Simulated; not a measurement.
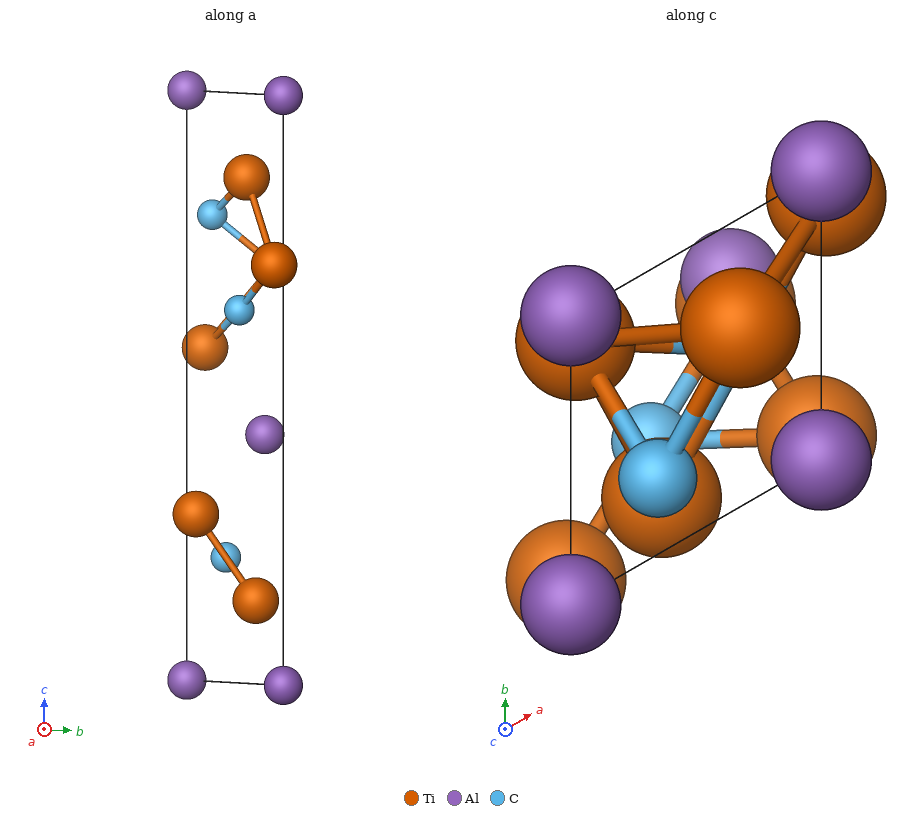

An orthographic ball-and-stick view of the structure, along the a axis and along the c axis. The unit cell is outlined; an atom on or near a face, edge or corner is repeated at each equivalent position.

Ti5Al2C3, a = 3.05 Å, b = 3.05 Å, c = 16.10 Å, α = 93.25°, β = 91.08°, γ = 60.00°.

Theory: DFT PBEsol, scalar-relativistic, plane waves, PAW. Numerical settings: an energy cutoff of 420 eV, a 15×15×3 grid in reciprocal space, Gaussian smearing of 0.15 eV, no spin polarisation.

Question: Predict the gap.

Answer: A metal: bands cross the Fermi level.

Question: What is the computed pressure?

Answer: The computed pressure is 1.3 GPa (compressed: it would expand). The stress isn't hydrostatic: its largest component is 3.9 GPa in size.

Starting structure: a structure listed in the Materials Project. The cell was then strained or its atoms displaced on purpose. A calculation with the program used it as input.

At this level of theory the run's own cell isn't at rest (force components up to 1.4 eV/Å), so its distances can differ from those at equilibrium, the more so the softer the solid.

The PBEsol single point behind this (10 atoms in its input) took 91 s of wall time on 2 threads of Arm Neoverse V2, with a peak memory of 1.5 GiB. Launch command: `dft run input.yaml --threads 2 --pin off --max-ram 5120MiB --backend cpu --events-out ev --progress --plain --runs-dir out`. The host was shared, so the time is rough. The program was a development build.
